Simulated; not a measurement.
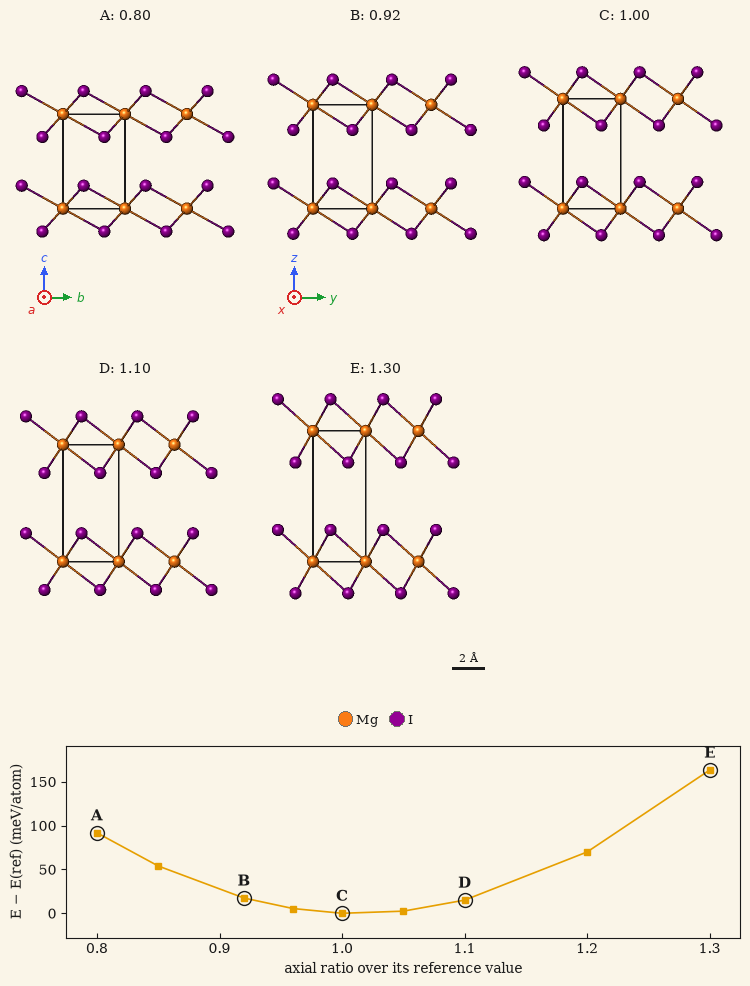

Energy scan for solid MgI$_{2}$ (P-3m1), in which the ratio of the cell's length along z to its lengths across, counted as 1 for the reference, is changed at fixed volume (a c/a path), with the atoms kept at their fractional coordinates. x, y and z are the Cartesian axes of the input. The lettered frames are marked on the plot. A ball-and-stick model of the cell of the calculation, repeated 1 × 2 × 1 with one cell outlined, seen along the a axis.

All numbers below come from an electronic-structure code, DFT PBEsol, scalar-relativistic, plane waves, PAW. (plane-wave cutoff 420 eV; k-point mesh 6 × 6 × 4; occupations gaussian; smearing width 0.05 eV; no spin polarisation). Energies (free energies at the smearing named) are counted from the cell as listed in its source, which wasn't relaxed.

**What does the scan show?**

Of the computed points the lowest is at the relative ratio 1.00, 0.0 meV/atom. At the ends of the scan the energy is 91.7 meV/atom (0.80) and 163.3 meV/atom (1.30). The distortion keeps the space group P-3m1. At the relative ratio 1.30 the cell of the drawing goes a 4.154 → 3.806 Å, b 4.154 → 3.806 Å, c 6.862 → 8.174 Å.

The computed points:

| axial ratio over its reference value | E − E(ref) (meV/atom) |
| --- | --- |
| 0.80 | 91.7 |
| 0.85 | 53.9 |
| 0.92 | 17.4 |
| 0.96 | 5.4 |
| 1.00 | 0.0 |
| 1.05 | 2.4 |
| 1.10 | 15.0 |
| 1.20 | 69.9 |
| 1.30 | 163.3 |

Limits of the set-up: layers or molecules are held without a dispersion correction, so any spacing between them is unreliable.

Run times: 9 of the runs behind this (PBEsol single point; inputs of 3 atoms) needed 2.7 to 3.9 s of wall time each (median 3 s), on one thread of Arm Neoverse V2. Launch command: `dft run input.yaml --threads 1 --pin off --max-ram 2560MiB --backend cpu --events-out ev --progress --plain --runs-dir out`. The hosts were shared, and the program was a development build.
